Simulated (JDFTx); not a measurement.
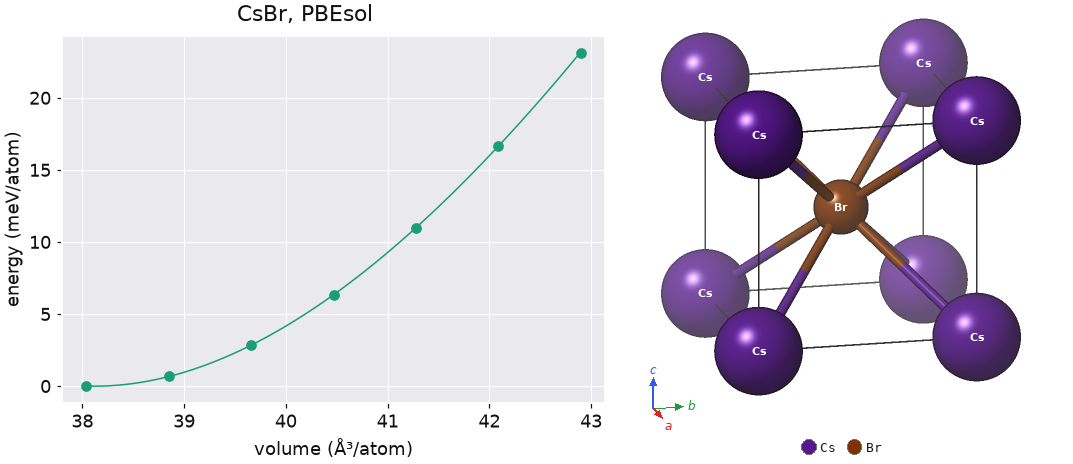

The figure shows the energy against volume for CsBr, space group Pm-3m (No. 221). The conventional cell is drawn beside the plot.

Structure:
```xyz
2
Lattice="4.3256 0.0000 0.0000 0.0000 4.3256 0.0000 0.0000 0.0000 4.3256" Properties=species:S:1:pos:R:3 pbc="T T T"
Cs    0.0000    0.0000    0.0000
Br    2.1628    2.1628    2.1628
```

Computed with JDFTx 1.7.0 (patched build): plane-wave DFT, no spin polarisation; energies at scaled volumes of the given cell, shape and fractions fixed, counted from the fit's minimum, third-order Birch-Murnaghan fit. Level: PBEsol.

```tsv
setting	value
k mesh	6×6×6
occupations	Fermi–Dirac
smearing width	0.05 eV
potentials	PseudoDojo SR PBEsol 0.4.1 standard
wave cutoff	680.3 eV
density cutoff	5442 eV
```

This calculation gives: equilibrium volume 38.12 Å³/atom and bulk modulus 15.9 GPa.

Now Cs is replaced by Tl on all its sites, which gives TlBr in the same structure. The second calculation uses wave cutoff 843.553 eV. Predict the effect.

The equilibrium volume falls from 38.12 to 29.96 Å³/atom (−21 %) and the bulk modulus rises from 15.9 to 27.1 GPa (+70 %).

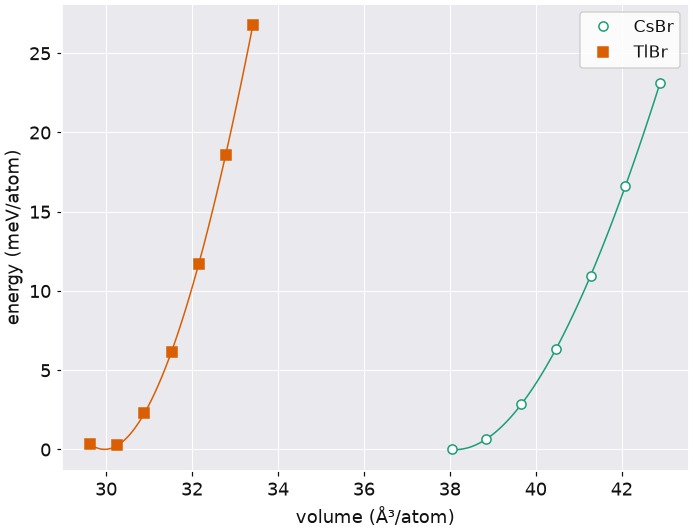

The two results together.

For CsBr, limits of the calculation: the fit and the printed pressures don't fully agree, or the minimum lies near the end of the range.

For TlBr, limits of the calculation: spin-orbit coupling left out, heavy elements.

V0 and the bulk modulus come from third-order Birch–Murnaghan fits.
